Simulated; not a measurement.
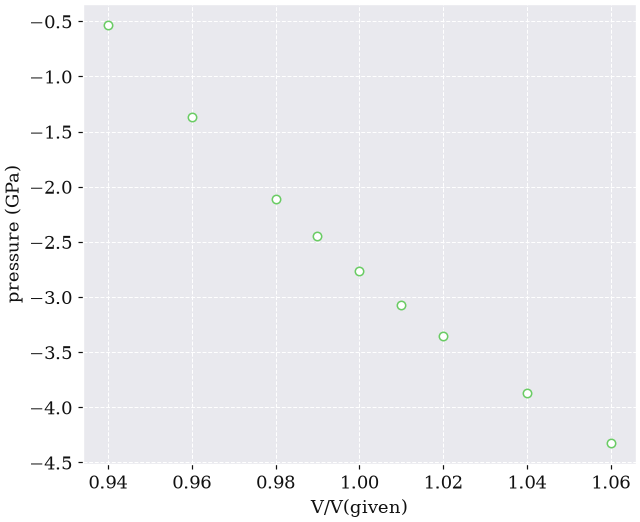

The picture above shows the pressure against V/V(given) for SrCl₂, space group Fm-3m (No. 225).

Cell as given: a = 4.929 Å, b = 4.929 Å, c = 4.929 Å, α = 60.00°, β = 60.00°, γ = 60.00°; 3 atoms.

Calculation: periodic Kohn-Sham DFT of a crystal at fixed atoms, scaled to the stated factor times the given cell; pressure positive in compression. Level: LDA.

method all-electron PAW; relativity scalar; k mesh 8×8×8; occupations Fermi–Dirac; smearing width 0.01 eV; nucleus Gaussian.

V(given) is 28.23 Å³/atom.

Question: Read off the course of the pressure.

Answer: It falls from −0.534 GPa at V/V(given) 0.94 to −4.323 GPa at 1.06.

Limits of the calculation: the volumes run don't bracket the minimum of the energy, so any equilibrium value is extrapolated.

Timing: 9 timed runs behind this (inputs of 3 atoms) took 3.7 to 10 s of wall time each (median 4.5 s), on one thread of Arm Neoverse V1 or Arm Neoverse V2. The hosts were shared, and the program was a development build.
